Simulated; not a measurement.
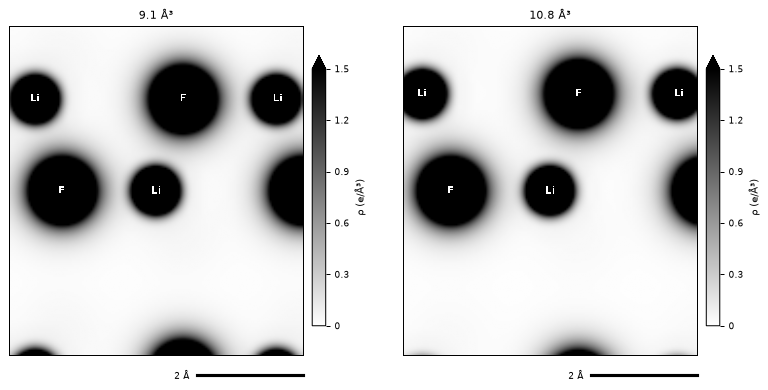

LiF. The valence charge density (pseudo) of cells scaled evenly to different volumes (given per atom above each panel), on the (110) plane of each (indices in the axes of the cell below), at one length scale and on one colour scale.

A structure from a database of computed crystals, not necessarily the ambient phase.

All numbers below come from DFT PBE, scalar-relativistic, plane waves, PAW.

The density is the valence pseudo-density of a PAW calculation; it isn't the true density close to the nuclei.

The largest cell:

```
Li F
1.0
     3.19902    0.00000    0.00000
    -1.59951    2.77043    0.00000
     0.00000    0.00000    4.86762
Li F
2 2
Direct
  0.33333 0.66667 0.38107
  0.66667 0.33333 0.88107
  0.33333 0.66667 0.99393
  0.66667 0.33333 0.49393
```

| volume (Å³/atom) | Li–F contact in the plane (Å) | ρ at its midpoint (e/Å³) | pressure (GPa) | gap on the mesh (eV) | 
| --- | --- | --- | --- | --- |
| 9.13 | 1.782 | 0.496 | 8.6 | 8.26 | 
| 10.37 | 1.860 | ? | ? | ? | 
| 10.78 | 1.884 | 0.380 | −1.9 | 7.37 | 

Question: Estimate the missing row, and compare with the calculation.

Answer: Over the known rows ln ρ falls by 2.61 per Å of Li–F distance (the line through the two), which gives 0.405 e/Å³ at 1.860 Å; the calculation gives 0.407 e/Å³. For the pressure, a straight line in volume between the neighbouring rows gives 0.7 GPa; the calculation gives 0.0, lower because pressure rises ever faster on compression. For the gap on the mesh, a straight line in volume between the neighbouring rows gives 7.59 eV; the calculation gives 7.57.

Run times: 3 timed runs behind this (PBE single point; inputs of 4 atoms) took 3.3 to 4 s of wall time each, on one thread of Intel Xeon Platinum 8488C (Sapphire Rapids). Launch command: `dft run input.yaml --threads 1 --pin off --max-ram 2048MiB --backend cpu --events-out ev --progress --plain --runs-dir out`. The hosts were shared with other jobs. The program was a development build.
